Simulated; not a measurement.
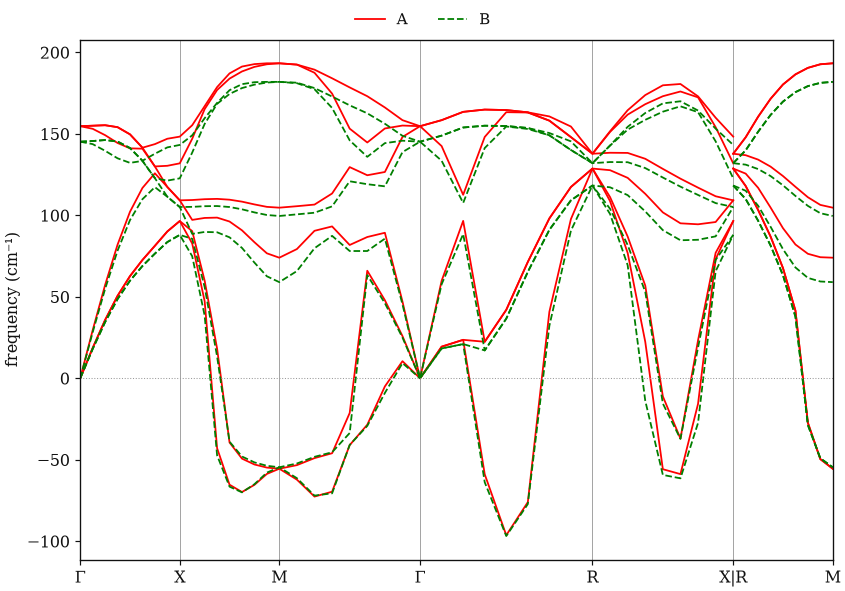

The figure compares two calculations of the phonon dispersion along Γ–X–M–Γ–R–X|R–M. The first is for TaRu, space group Pm-3m (No. 221).

Cell as given: a = 3.121 Å, b = 3.121 Å, c = 3.121 Å, α = 90.00°, β = 90.00°, γ = 90.00°; 2 atoms.

Method: harmonic phonon frequencies at points of high symmetry, interpolated from the force constants of a q mesh with the long-range term in polar insulators, imaginary frequencies are negative; plane waves with PAW datasets, Γ-centred k mesh. Level: PBEsol, no spin polarisation.

wave cutoff 420 eV; k mesh 16×16×16; occupations Fermi–Dirac; smearing width 0.15 eV; volume relative to the relaxed cell 0.98; phonon method linear response; q mesh 4×4×4.

In the second, the cell is expanded by 2.0 % in volume, to 15.51 Å³/atom.

> Which of A and B is the second calculation, and what did the change do?

B. The highest frequency on the path falls from 193.3 to 181.9 cm⁻¹ (−5.9 %), the lowest frequency at R falls from 128.7 to 118.3 cm⁻¹ (−8.1 %) and the lowest frequency on the path goes from 96.3i to 96.8i cm⁻¹. The shift of the highest frequency on the path amounts to a Grüneisen parameter of 3.01. Both cells are dynamically unstable.

For both, limits of the calculation: metal sensitive to the k mesh; vibrations at or below zero.

Two timed runs behind this (PBEsol phonon) took 18 min of wall time each, on 2 threads of Intel Xeon Platinum 8375C (Ice Lake) or virtual AMD Turin (Zen 5). Launch command: `dft run input.yaml --threads 2 --pin off --max-ram 6144MiB --backend cpu --events-out ev --progress --plain --runs-dir out`. The hosts were shared with other jobs. The program was a development build.
